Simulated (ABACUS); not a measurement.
# Ge: 7 runs along one coordinate

System: Ge (4 atoms in the cell).
Method: Kohn-Sham DFT of a periodic cell, PBEsol, PseudoDojo NC SR 0.4.1 PBEsol standard, no spin polarisation (ABACUS 3.10.1).

The 7 runs differ only in the geometry, by an even scaling of the cell at fixed fractional positions. The structure derives from a Materials Project entry.

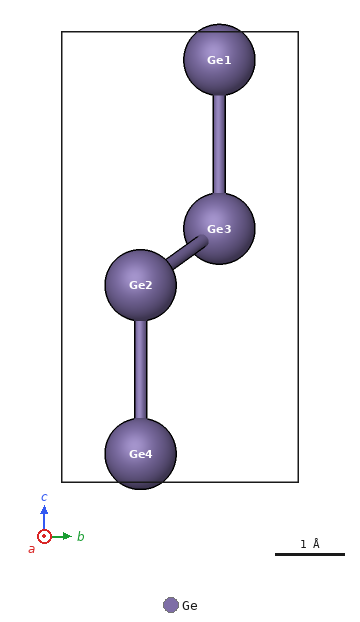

Figure 1. The structure of run 4 (ball-and-stick view of the cell of the calculation, along the a axis; atoms are numbered from 1 in the order of the input). An atom can appear more than once, as a periodic image.

**Input of run 4**
```
INPUT_PARAMETERS
suffix              Ge
calculation         scf
basis_type          pw
pseudo_dir          ./
symmetry            1
dft_functional      pbesol
ecutwfc             79
pseudo_rcut         7
nspin               1
nbands              34
ks_solver           dav
smearing_method     fd
smearing_sigma      0.00367493
scf_thr             1e-08
scf_nmax            100
mixing_type         broyden
mixing_beta         0.7
cal_force           1
cal_stress          1
kpar                4
```

**File STRU of run 4**
```
ATOMIC_SPECIES
Ge 72.6300 Ge.upf

LATTICE_CONSTANT
1.8897261246

LATTICE_VECTORS
3.9975858431 0.0000000000 0.0000000000
-1.9987929216 3.4620108940 0.0000000000
0.0000000000 0.0000000000 6.5993779500

ATOMIC_POSITIONS
Direct

Ge
0.0
4
0.3333333333 0.6666666667 0.9370987500 1 1 1
0.6666666667 0.3333333333 0.4370987500 1 1 1
0.3333333333 0.6666666667 0.5629012500 1 1 1
0.6666666667 0.3333333333 0.0629012500 1 1 1
```

**File KPT of run 4**
```
K_POINTS
0
Gamma
8 8 4 0 0 0
```

Command:
```bash
OMP_NUM_THREADS=1 mpirun -np 4 abacus > log
```

Run 3 differs from it as follows:
```diff
-3.9975858431 0.0000000000 0.0000000000
--1.9987929216 3.4620108940 0.0000000000
-0.0000000000 0.0000000000 6.5993779500
+3.9707555995 0.0000000000 0.0000000000
+-1.9853777998 3.4387752215 0.0000000000
+0.0000000000 0.0000000000 6.5550854883
```

**Results, with one run withheld**

| run | volume per atom (Å³) | free energy per atom, from the lowest run given (meV) | pressure (GPa) | gap on the mesh (eV) |
| --- | --- | --- | --- | --- |
| 1 | 21.463 | 18.94 | 4.75 | 0.00 |
| 2 | 21.920 | 7.99 | 2.95 | 0.00 |
| 3 | 22.377 | ? | ? | ? |
| 4 | 22.833 | 0.00 | −0.02 | 0.11 |
| 5 | 23.290 | 1.85 | −1.28 | 0.16 |
| 6 | 23.747 | 7.12 | −2.41 | 0.11 |
| 7 | 24.203 | 15.45 | −3.43 | 0.00 |

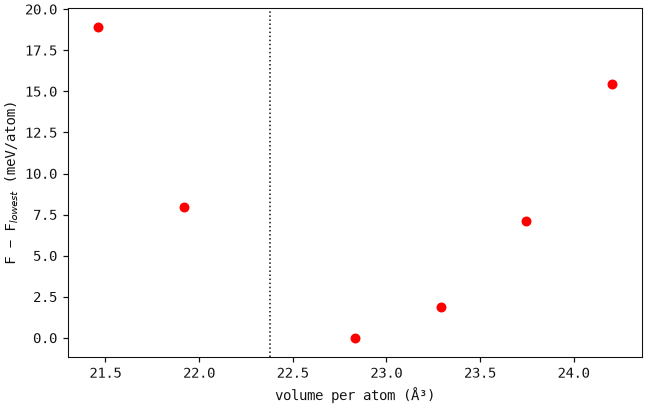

Figure 2. Free energy per atom of the runs given; the dotted line marks run 3.

What should run 3 give?

A cubic polynomial in V^(−2/3) (the Birch–Murnaghan form), fitted to the 6 runs given, misses them by at most 0.03 meV per atom. With x = V^(−2/3) − 0.12410 Å⁻², it reads F = −0.012807 − 243.85 x + 6.8985e+05 x² + 1.7925e+06 x³ (meV per atom). At run 3 it gives 1.86 meV per atom, and the run itself gives 1.88. The slope of the fit gives a pressure −dF/dV of 1.38 GPa there, and the run prints 1.36 GPa. The fit has its minimum at 22.825 Å³ per atom, where V d²F/dV² gives 66.6 GPa. Cell shape and fractional positions are held, so this is the stiffness under even scaling; the relaxed bulk modulus wasn't computed. The gap on the mesh lies between 0.00 eV (run 1) and 0.16 eV (run 5); run 3 has 0.00 eV. These are gaps of this functional on this mesh, which can miss the band edges; they aren't the measured gap.

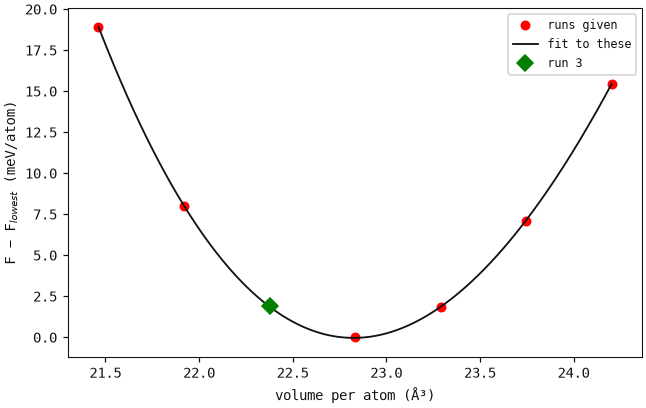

Figure 3. The fit and the withheld run.

**Some lines of the output (run 3)**
```
[...]
                             Volume (A^3) = 89.5065
 E_Fermi        0.6930536822         9.4294790971
 E_Fermi        0.7047599821         9.5887514794
 E_Fermi        0.7118666737         9.6854429784
 E_Fermi        0.7120946427         9.6885446559
 E_Fermi        0.7122467017         9.6906135245
 E_Fermi        0.7123304536         9.6917530281
 E_Fermi        0.7123583098         9.6921320305
 E_KS(sigma->0) -713.6080928167      -9709.1362012203
 E_Fermi        0.7123593168         9.6921457313
 final etot is -9709.1368432 eV
 EFERMI = 9.6921457313 eV
 TOTAL-PRESSURE: 13.561785 KBAR
 !FINAL_ETOT_IS -9709.1368431616083399 eV
```

Timing: 7 timed runs behind this (PBEsol equation of state; inputs of 4 atoms) needed 40 to 50 s of wall time each (median 42 s), on 4 MPI ranks of Intel Xeon Platinum 8375C (Ice Lake). The hosts were shared with other jobs, which can slow a run.
